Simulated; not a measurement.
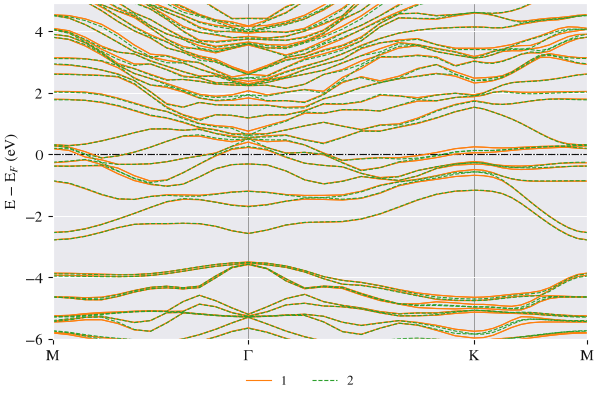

Band structures of a (001) slab cut from Hf$_{3}$N$_{2}$ (R-3m), ended by Hf planes, 10 atoms in the cell, by two methods on the same cell. Each is counted from its own Fermi level.

Question: Which curve is which? The methods: PBE+SOC, PBE.

Answer: 1 is PBE+SOC; 2 is PBE. PBE+SOC gives a metal and PBE gives a metal. Spin-orbit coupling splits levels that are degenerate without it.

Settings. PBE+SOC: DFT PBE, spin-orbit coupling, plane waves, PAW, 12×12×1 k mesh, 420 eV cutoff. PBE: DFT PBE, scalar-relativistic, plane waves, PAW, no spin polarisation, 12×12×1 k mesh, 420 eV cutoff, Gaussian smearing of 0.1 eV.

Of two timed runs behind this (inputs of 10 atoms), the shorter took 2.5 min of wall time and the longer 27 min, on 2 threads of Arm Neoverse V1. The hosts were shared, so the times are rough. The program was a development build.
